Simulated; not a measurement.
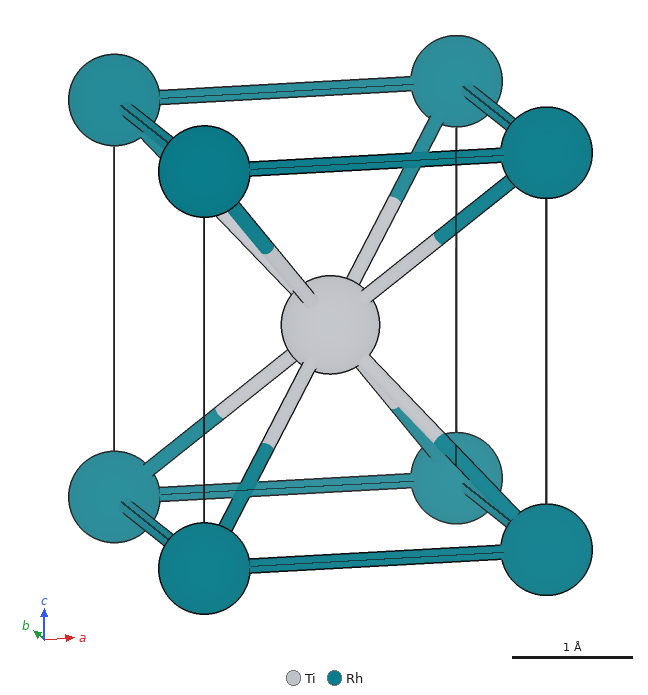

This ball-and-stick model is shown slightly off an axis. Thin lines show the conventional unit cell, with boundary atoms drawn in all their periodic places.

Cell: a = 2.95 Å, b = 2.95 Å, c = 3.38 Å, α = 90.00°, β = 90.00°, γ = 90.00°.

**Count the atoms and give the formula.**

TiRh. The cell holds 1 Ti, 1 Rh, counting shared atoms by their share.

**What is the Hermann-Mauguin symbol of the space group?**

P4/mmm (No. 123), with Ti on 1d and Rh on 1a.

**Does the bonding give isolated units, chains, sheets or a framework?**

The bonds build a three-dimensional framework.

Starting structure: a structure as deposited in the Crystallography Open Database. It was relaxed with DFT r2SCAN, scalar-relativistic, plane waves, PAW.

Run time: a run of the r2SCAN cell relaxation behind this (2 atoms in its input) took 97 s (wall time) on one thread of Arm Neoverse V2, with a peak memory of 0.52 GiB. The host was shared, and the program was a development build.
